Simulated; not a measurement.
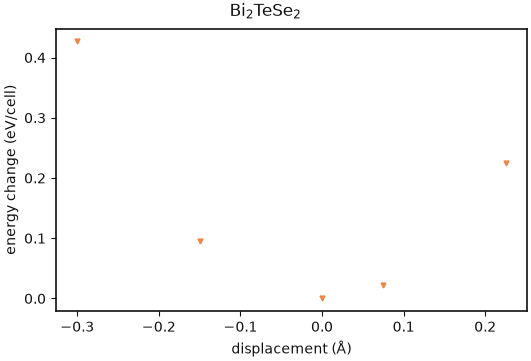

The picture above shows the energy change against displacement for Bi₂TeSe₂, space group R-3m (No. 166).

Structure:
```xyz
5
Lattice="2.0915 1.2075 9.7123 -2.0915 1.2075 9.7123 0.0000 -2.4151 9.7123" Properties=species:S:1:pos:R:3 pbc="T T T"
Bi    0.0000    0.0000   11.5983
Bi    0.0000    0.0000   17.5387
Te    0.0000    0.0000    0.0000
Se    0.0000    0.0000    6.1654
Se    0.0000    0.0000   22.9716
```

How it was computed, with an electronic-structure code: all atoms of one element of a crystal moved along a line, all else fixed, by plane-wave density functional theory with PAW datasets, free energies less that of the undisturbed cell; scalar-relativistic. Level: r2SCAN, no spin polarisation.

wave cutoff 500 eV; k mesh 6×6×6; occupations Gaussian; smearing width 0.05 eV; k shift (0, 0, 0) (mesh steps); start as given; moved element Bi; direction (−0.7136, −0.412, 0.5667) (Cartesian unit vector).

Q: Is the given structure stable along this path?

A: Yes: the energy rises on both sides of the starting structure, which is therefore a minimum along this path.

Note: reference crystal is not relaxed.

Time and hardware: 5 of the runs behind this (r2SCAN single point; inputs of 5 atoms) needed 32 to 81 s of wall time each (median 79 s), on one thread of Arm Neoverse V1 or Arm Neoverse V2. The hosts were shared with other jobs. The program was a development build.
